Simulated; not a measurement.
```xyz
4
Lattice="2.9806 -2.9806 0.0000 2.9806 2.9806 0.0000 0.0000 0.0000 5.7318" Properties=species:S:1:pos:R:3 pbc="T T T"
Zn    0.0000    0.0000    0.0000
Zn    2.9806    0.0000    2.8659
Se    1.4903   -1.4903    1.4330
Se    1.4903    1.4903    4.2989
```

Space group I-4m2; changed on purpose from its base cell (strain +0.040 along x and y, +0.000 along z, atoms carried along); computed pressure about −4 GPa in this cell.

Theory: DFT PBE, scalar-relativistic, plane waves, PAW.

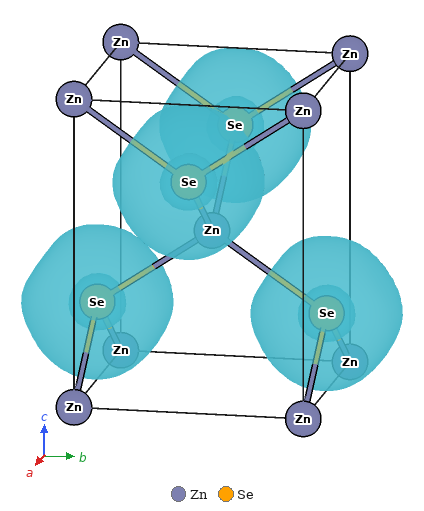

ZnSe. Isosurface of the electron localisation function at 0.6 (cyan), seen slightly off an axis. Core shells and regions of very low density are left out. Sticks mark near contacts.

In a PAW calculation such maps are meaningful between the atoms, not at the nuclei.

Identify the bonds, lone pairs and shells in this picture.

Answer. At this value the surface marks out two regions wrapped around Se (the valence shell of each), counted in one cell of 4 atoms. Regions shared between cells count once. Profiles from the grid: Zn–Se (2.55 Å): the ELF is about 0.60 at the midpoint.

The PBE single point behind this (2 atoms in its input) took 3 s of wall time on 2 threads of Arm Neoverse V2, with a peak memory of 0.37 GiB. Launch command: `dft run input.yaml --threads 2 --pin off --max-ram 5120MiB --backend cpu --events-out ev --progress --plain --runs-dir out`. The host was shared, so the time is rough. The program was a development build.
